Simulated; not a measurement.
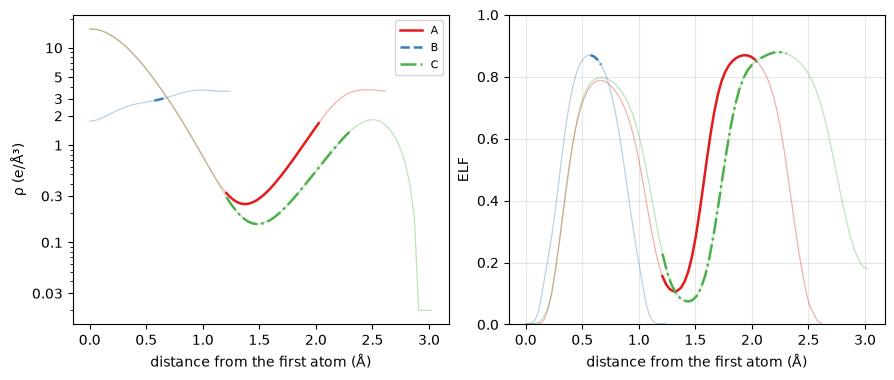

The picture shows: Eu2CN2Cl2. Valence charge density (pseudo) and ELF along straight lines between neighbouring atoms. Thin, pale parts lie inside the atomic spheres.

Space group C2/m; Hubbard U of 4 eV on Eu f only; spin-polarised.

Computed with DFT PBE+U, scalar-relativistic, plane waves, PAW.

The density is the valence pseudo-density of a PAW calculation; it isn't the true density close to the nuclei.

**Which curve belongs to which contact (C–N, Eu–Cl and Eu–N)? The first atom named is at distance zero.**

Curve A: Eu–N (2.61 Å): ρ at the midpoint is about 0.26 e/Å³; the ELF peaks at about 0.85 in the valence shell of N, 0.7 Å from its nucleus, and drops to about 0.10 between the two atoms: no shared electron pair shows on this line. Curve B: C–N (1.24 Å): ρ is about 3 e/Å³ halfway; the ELF peaks at about 0.85 between the atoms (inside overlapping PAW spheres, so only a guide); a short, multiple covalent bond. Curve C: Eu–Cl (3.02 Å): the density is about 0.16 e/Å³ at the midpoint; the ELF peaks at about 0.90 in the valence shell of Cl, 0.8 Å from its nucleus, and drops to about 0.05 between the two atoms; no shared electron pair shows on this line.

Cost: the PBE+U cell relaxation behind this (7 atoms in its input) needed 58 s of wall time on 8 threads of Arm Neoverse V2, with a peak memory of 1.2 GiB. The command was `dft run input.yaml --threads 8 --pin off --max-ram 14336MiB --backend cpu --events-out ev --progress --plain --runs-dir out`. The host was shared, and the program was a development build.
